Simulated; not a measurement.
The coordinates of a crystal:

```xyz
4
Lattice="2.6411 0.0000 0.0000 -1.3205 2.2873 0.0000 0.0000 0.0000 8.5789" Properties=species:S:1:pos:R:3 pbc="T T T"
Co    0.0000    0.0000    0.0000
Co    0.0000    1.5248    2.1447
Co    0.0000    0.0000    4.2895
Co    1.3205    0.7624    6.4342
```

Question: Before looking at a picture, describe the arrangement of atoms.

Answer: The element is cobalt. Symmetry: P6_3/mmc (No. 194), primitive hexagonal lattice. This arrangement goes by the name double hexagonal close-packed (α-La type). The cell holds four atoms. Co is coordinated by twelve Co at 2.63 to 2.64 Å. The bonds build a three-dimensional framework.

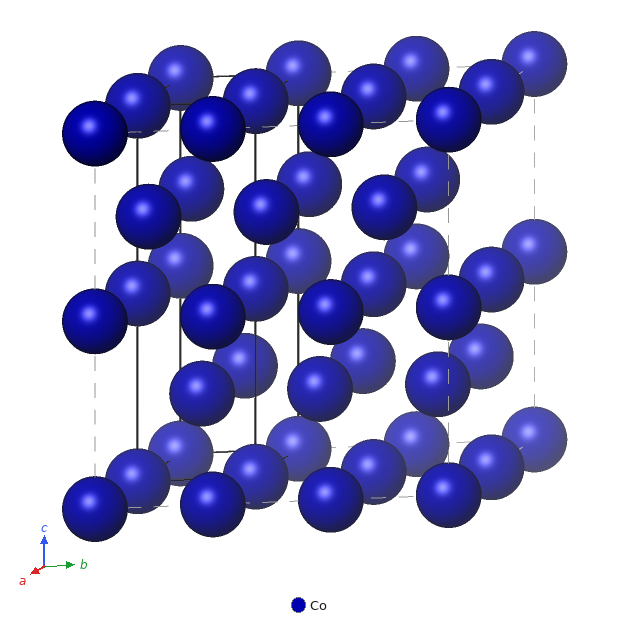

The image is a spheres-only drawing of a crystal, viewed slightly off an axis. One conventional unit cell is drawn solid; the view covers 2×3×1 cells. Colours: cobalt blue.

Starting structure: a structure listed in the Materials Project. Later steps of the study changed the cell or its atoms. The program was used for an electronic-structure calculation on it.

At this level of theory the run's own cell isn't at rest (stretched, at -24 GPa), so its distances can differ from those at equilibrium, the more so the softer the solid.

Cost: the PBE single point behind this (4 atoms in its input) took 64 s on one thread of Intel Xeon 6975P-C (Granite Rapids), with a peak memory of 1.2 GiB. Command: `dft run input.yaml --threads 1 --pin off --max-ram 2560MiB --backend cpu --events-out ev --progress --plain --runs-dir out`. The host was shared, and the program was a development build.
